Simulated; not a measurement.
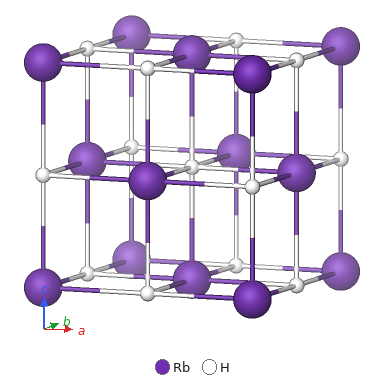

System: RbH, space group Fm-3m (No. 225). The picture shows the conventional cell.

The given structure:
```cif
data_structure
_symmetry_space_group_name_H-M 'P 1'
_symmetry_Int_Tables_number 1
_cell_length_a 4.2688
_cell_length_b 4.2688
_cell_length_c 4.2688
_cell_angle_alpha 60.000
_cell_angle_beta 60.000
_cell_angle_gamma 60.000
_cell_volume 55.01
loop_
_atom_site_label
_atom_site_type_symbol
_atom_site_fract_x
_atom_site_fract_y
_atom_site_fract_z
_atom_site_occupancy
Rb1 Rb 0.00000 0.00000 0.00000 1
H1 H 0.50000 0.50000 0.50000 1
```

Computed with an electronic-structure code: periodic Kohn-Sham DFT of a crystal at fixed atoms, scaled to the stated factor times the given cell; pressure positive in compression, energy less spherical unpolarised free atoms. Level: PBE.

```csv
setting,value
method,all-electron LAPW
relativity,scalar
k mesh,9×9×9
occupations,Fermi–Dirac
smearing width,0.01 eV
basis error target,1 (meV/atom)
nucleus,Gaussian
```

V(given) is 27.50 Å³/atom.

Describe the result: the energy less free atoms and pressure against V/V(given). The V/V(given) takes the values 0.96, 0.98, 1.00, 1.02, 1.04.

A third-order Birch–Murnaghan fit gives V0 = 27.66 Å³/atom, B0 = 11.2 GPa. The energy less free atoms is −2.3072 eV/atom at V/V(given) 0.96 and −2.3085 eV/atom at 1.04; the lowest computed point is at V/V(given) 1.00 (−2.3095 eV/atom). The pressure falls from 0.591 GPa at V/V(given) 0.96 to −0.349 GPa at 1.04, and changes sign near 1.01.

| V/V(given) | energy less free atoms (eV/atom) | pressure (GPa) |
| --- | --- | --- |
| 0.96 | −2.3072 | 0.591 |
| 0.98 | −2.3088 | 0.321 |
| 1.00 | −2.3095 | 0.076 |
| 1.02 | −2.3093 | −0.147 |
| 1.04 | −2.3085 | −0.349 |

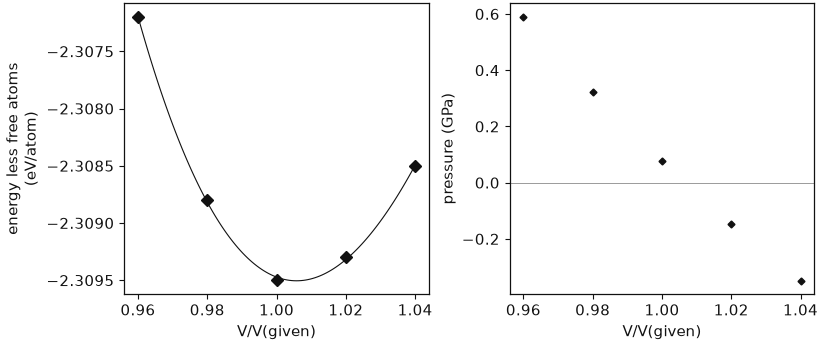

Cost: 5 timed runs behind this (inputs of 2 atoms) took 1.7 to 4.5 s of wall time each (median 1.9 s), on one thread of Intel Xeon Platinum 8488C (Sapphire Rapids). Launch command: `dft run input.yaml --threads 1 --pin off --max-ram 2048MiB --backend cpu --events-out ev --progress --plain --runs-dir out`. The hosts were shared, and the program was a development build.
